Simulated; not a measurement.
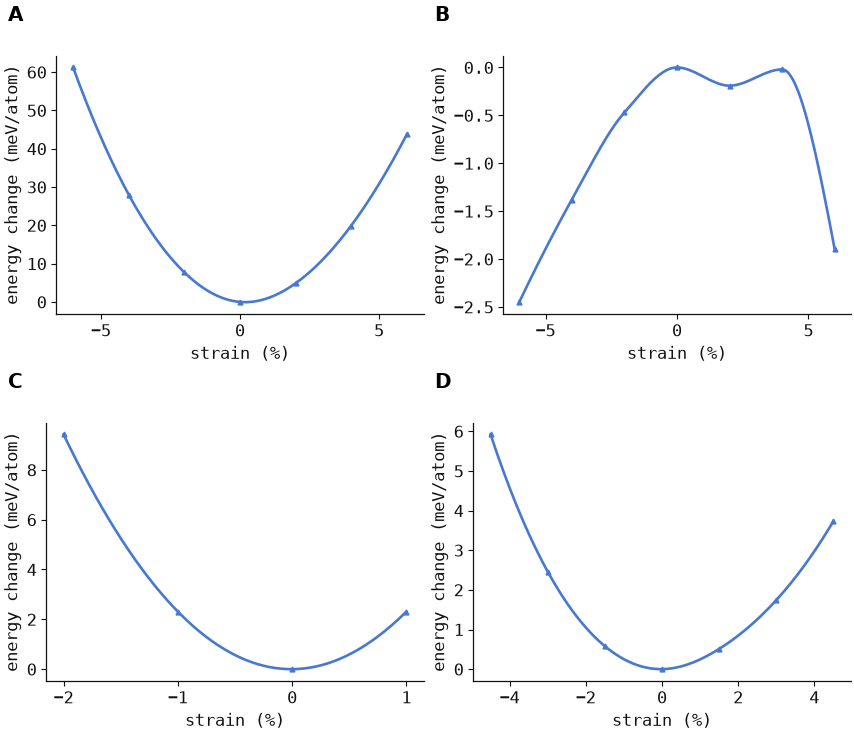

Each panel shows the energy change against strain for one of these solids: Au, Im-3m (No. 229), 18.0 Å³/atom, strain kind uniaxial a; Mg, Im-3m (No. 229), 22.9 Å³/atom, strain kind clamped c; PtSeS, P3m1 (No. 156), 24.4 Å³/atom, strain kind biaxial ab; Rh, P6_3/mmc (No. 194), 14.1 Å³/atom, strain kind uniaxial c.

Calculation: energy, stress and cell of a relaxed crystal along a series of strains, atoms and what the cell freedom names relaxed within the symmetry; stress is positive in compression; plane waves with PAW datasets, Γ-centred k mesh; energies extrapolated to zero smearing. Level: PBE, no spin polarisation.

Which panel belongs to which solid?

Answer. A is Rh (energy change from 0.00 meV/atom to 61.21 meV/atom); B is Au (energy change from −2.45 meV/atom to 0.00 meV/atom); C is PtSeS (energy change from 0.00 meV/atom to 9.42 meV/atom); D is Mg (energy change from 0.00 meV/atom to 5.92 meV/atom).

For Au, limits of the calculation: given cell holds a small stress on this mesh; given cell is unstable to this strain.

For PtSeS, limits of the calculation: odd k mesh can miss points on the zone edge; weakly bound, no dispersion correction.

For Rh, limits of the calculation: given cell holds a small stress on this mesh.

Wall times with 2 to 3 atoms in the input: PBE single point (10 runs), 5.9 to 16 s each; PBE cell relaxation (15 runs), 2.1 to 3.7 min each. They ran on one thread of Arm Neoverse N1 (where recorded). The times give a sense of scale, and aren't a controlled comparison. Some hosts were shared with other jobs. The program was a development build.
